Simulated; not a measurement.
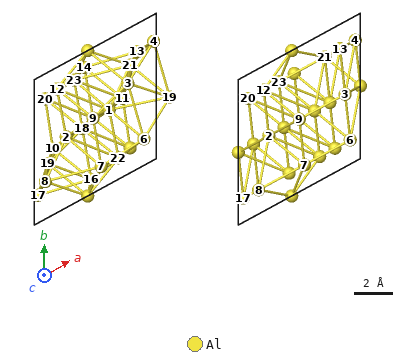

Two geometries of a defect cell of composition Al (started half-way along a vacancy jump, in the symmetry of that start), drawn at one scale. One is the start of a relaxation, the other its converged end. A ball-and-stick model of the cell of the calculation, reduced to other axes (origin shifted), seen along the c axis. Lengths and directions refer to the drawn axes.

Level of theory: DFT PBE, scalar-relativistic, plane waves, PAW. Set-up: plane-wave cutoff 420 eV; k-point mesh 4 × 4 × 4; occupations gaussian; smearing width 0.1 eV; no spin polarisation; atoms relaxed in a fixed cell; force threshold 0.02 eV/Å; at most 60 steps.

Question: Which geometry has the lower energy?

Answer: The left one is the relaxed one. After 9 accepted moves (11 points after the start) the energy has fallen by 1.175 eV per cell of the calculation. Largest force component: 0.26 eV/Å at the start, 0.0073 eV/Å at the end. 2 steps only repeated the SCF at the same geometry. The forces were under the threshold at step 6 (counted from 0), but the run went on from there. The largest moves, 1.10 Å, are those of Al atoms. The lattice vectors keep their values. Near-neighbour distances that change, for instance: Al–Al 4.575 → 3.013 Å, Al–Al 4.202 → 3.108 Å, Al–Al 2.802 → 3.420 Å, Al–Al 3.525 → 2.980 Å. Among the angles between lasting bonds that change: Al–Al–Al 180.0° → 120.5°, Al–Al–Al 180.0° → 143.5°, Al–Al–Al 150.5° → 122.3°. The run took 2.9 min on 4 threads of Arm Neoverse V1, on a shared host, peak memory 1.3 GiB.

Limits of the set-up: the periodic images lie only 7.9 Å apart, so the values are limited by the cell's size.
